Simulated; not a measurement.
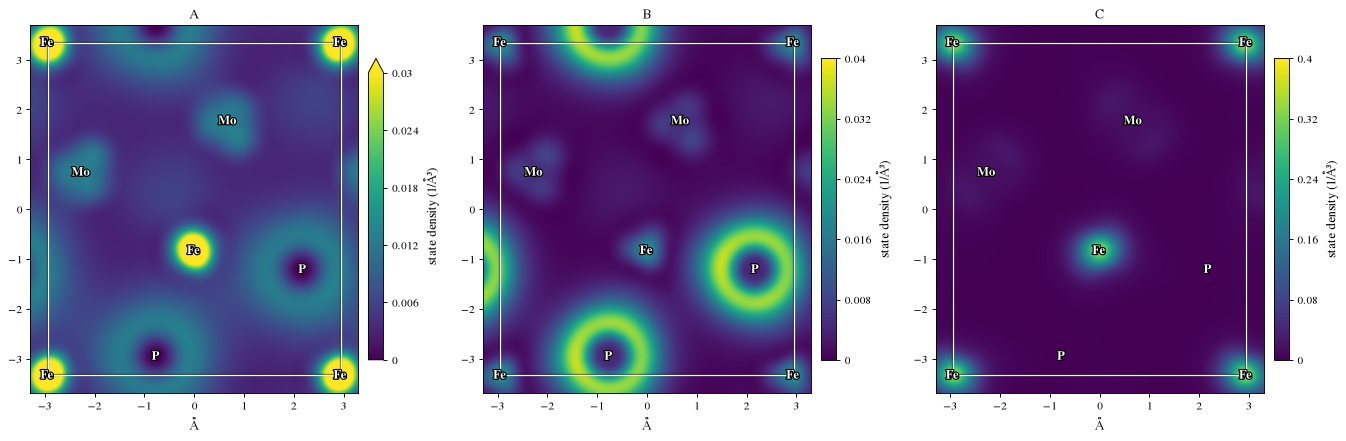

FeMoP: densities of the states in three energy windows, on the (010) plane of the conventional cell.

Space group Pnma; the calculation finds a residual pressure of about −8 GPa at this fixed cell; computed without spin polarisation. The cell comes from a database of computed structures, not from a measurement.

These are results of DFT LDA, scalar-relativistic, plane waves, PAW, not measurements.

In a PAW calculation such maps are meaningful between the atoms, not at the nuclei.

```
Fe Mo P
1.0
     5.88436    0.00000    0.00000
     0.00000    3.62898    0.00000
     0.00000    0.00000    6.67892
Fe Mo P
4 4 4
Cartesian
  2.1228 0.9072 0.4190
  5.0650 0.9072 2.9205
  3.7615 2.7217 6.2599
  0.8193 2.7217 3.7584
  2.7843 0.9072 4.4929
  5.7265 0.9072 5.5255
  3.1001 2.7217 2.1860
  0.1579 2.7217 1.1534
  4.2915 0.9072 0.7978
  1.3493 0.9072 2.5417
  1.5928 2.7217 5.8811
  4.5350 2.7217 4.1373
```

Q: Match the panels to the energy ranges (zero at the Fermi level): −13.9 to −11.5 eV, −7.9 to −5.2 eV and −1.2 to 0.0 eV.

A: Panel A: −7.9 to −5.2 eV, the lower third of the occupied valence band, mainly P 3p (50 %), Mo 4d (25 %) and Fe 3d (15 %).
Panel B: −13.9 to −11.5 eV, a separate group of bands, mainly P 3s (60 %), Mo 4d (10 %) and Fe 4s (10 %).
Panel C: −1.2 to 0.0 eV, the filled states just under the Fermi level, mainly Fe 3d (60 %) and Mo 4d (35 %).
The characters are Löwdin shares on a minimal set of atomic orbitals.

The run took 82 s on 4 threads of Arm Neoverse N1, on a shared host, peak memory 1.5 GiB.
